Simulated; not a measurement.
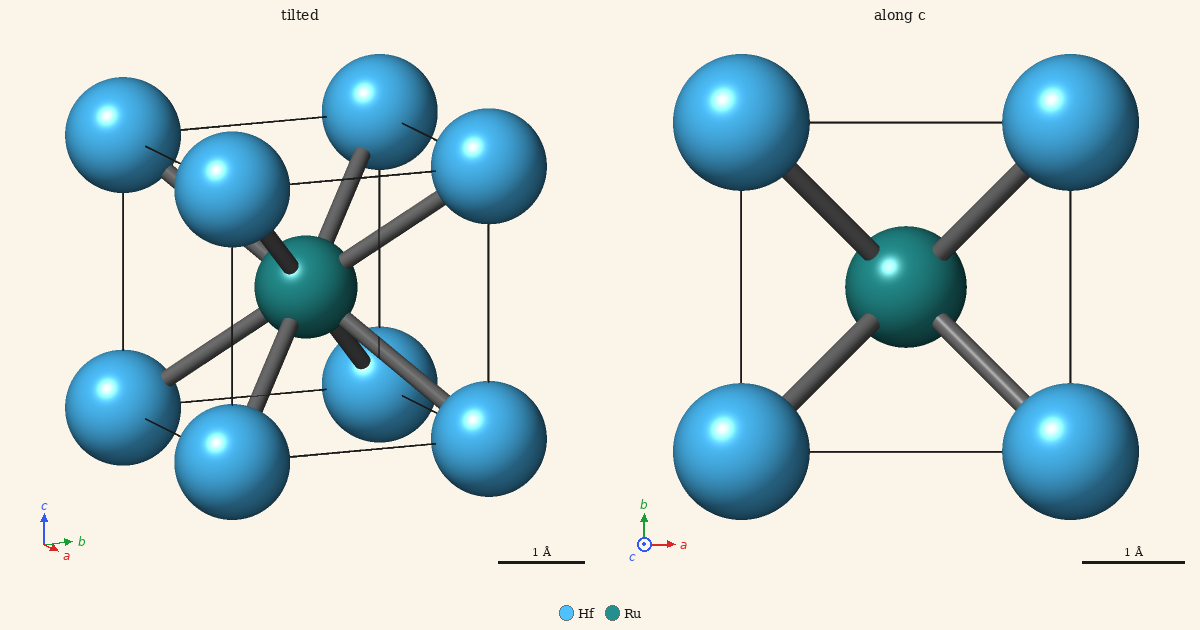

A ball-and-stick rendering, viewed slightly off an axis and along the c axis. The conventional unit cell is outlined; an atom on or near a face, edge or corner is repeated at each equivalent position. Cell: a = 3.25 Å, b = 3.25 Å, c = 3.25 Å, α = 90.00°, β = 90.00°, γ = 90.00°.

It derives from a structure as deposited in the Crystallography Open Database. Earlier steps of the study may have refined or changed the cell and positions. It went into a calculation with the program.

**What structure is drawn here?**

The structure is one of HfRu. The structure has Pm-3m (No. 221) symmetry and a primitive cubic lattice. It adopts the structure known as caesium chloride (CsCl, B2) type. Counting shared atoms by their share gives 1 Hf, 1 Ru, or 2 atoms. The Hf atoms are each bonded to eight Ru in a cubic arrangement at about 2.8 Å. Each Ru has eight Hf in a cubic arrangement at about 2.8 Å. Not all metal-metal contacts are counted. The bonds build a three-dimensional framework.

Level of theory and settings: DFT PBE, scalar-relativistic, plane waves, PAW, an energy cutoff of 420 eV, a 14×14×14 sampling of the Brillouin zone, Gaussian smearing of 0.1 eV, no spin polarisation.

**Is it conducting or gapped at this level?**

A metal: bands cross the Fermi level.

**What charge does Bader's analysis assign to each element?**

Hf +1.46 e; Ru -1.46 e.

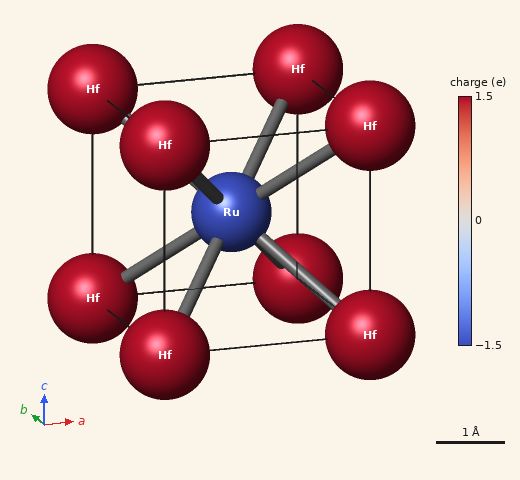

The atoms coloured by those charges. The run's cell of 2 atoms is drawn.

**Is the structure in equilibrium?**

Yes. All forces vanish to within 0.01 eV/Å. The pressure is 0.0 GPa, close to zero.

Timing: the PBE single point behind this (2 atoms in its input) took 25 s (wall time) on one thread of Arm Neoverse V1. The command was `dft run input.yaml --threads 1 --pin off --max-ram 2560MiB --backend cpu --events-out ev --progress --plain --runs-dir out`. The host was shared, and the program was a development build.
